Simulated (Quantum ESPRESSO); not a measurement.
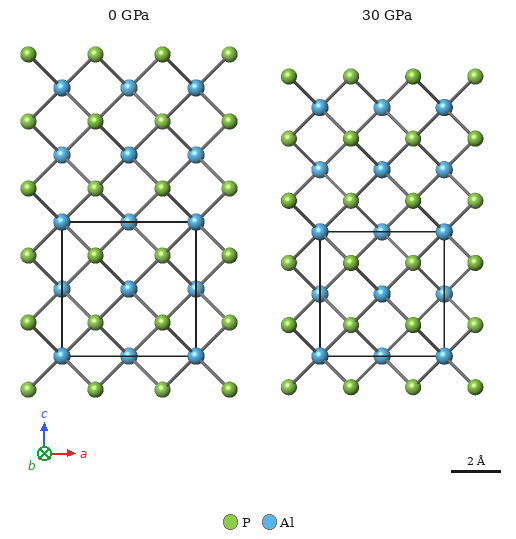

Crystalline AlP (set up in F-43m), relaxed (cell and atoms) at several target pressures. The picture shows the first and the last member. A ball-and-stick model of the conventional cell (4 times the calculation's cell), repeated 1 × 1 × 2 with one cell outlined, seen along the b axis. Lengths and directions refer to the drawn axes.

Computed with Quantum ESPRESSO 7.5: PBE, SSSP 1.3 efficiency PBE. (plane-wave cutoff 857.2 eV; k-point mesh 8 × 8 × 8; occupations fermi-dirac; smearing width 0.05 eV; no spin polarisation)

| pressure (GPa) | volume (Å³/atom) | a (Å) |
| --- | --- | --- |
| 0 | 20.887 | 5.508 |
| 2 | 20.412 | 5.466 |
| 5 | 19.791 | 5.410 |
| 10 | ? | ? |
| 20 | 17.616 | 5.204 |
| 30 | 16.632 | 5.105 |

### Estimate the missing row from the others, and compare with the calculation.

Murnaghan's form V = V₀(1 + B′P/B₀)^(−1/B′), with V₀ = 20.887 Å³ from the row at zero pressure, fits the other rows with B₀ = 84.1 GPa and B′ = 3.69 (largest miss 0.007 Å³). At 10 GPa it gives 20.887 × (1 + 3.69 × 10/84.1)^(−1/3.69) = 18.926 Å³ per atom. The calculation gives 18.931 Å³/atom (a = 5.330 Å). The estimate is 0.005 Å³/atom too low. From the first member to the last: Al–P 2.385 → 2.211 Å.

The whole series:

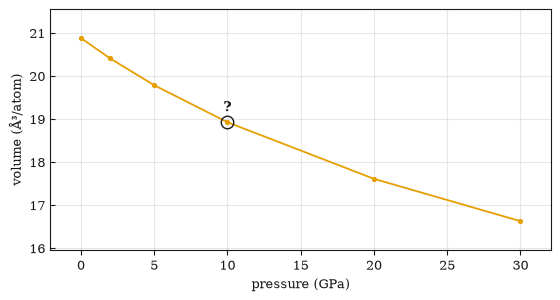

Whether another phase lies lower wasn't checked.

Cost: 6 timed runs behind this (PBE cell relaxation; inputs of 2 atoms) took 98 s to 2.2 min of wall time each (median 1.8 min), on one thread of Arm Neoverse V1. Launch command: `OMP_NUM_THREADS=1 pw.x -in pw.in > pw.out`. The hosts were shared with other jobs, which can slow a run.
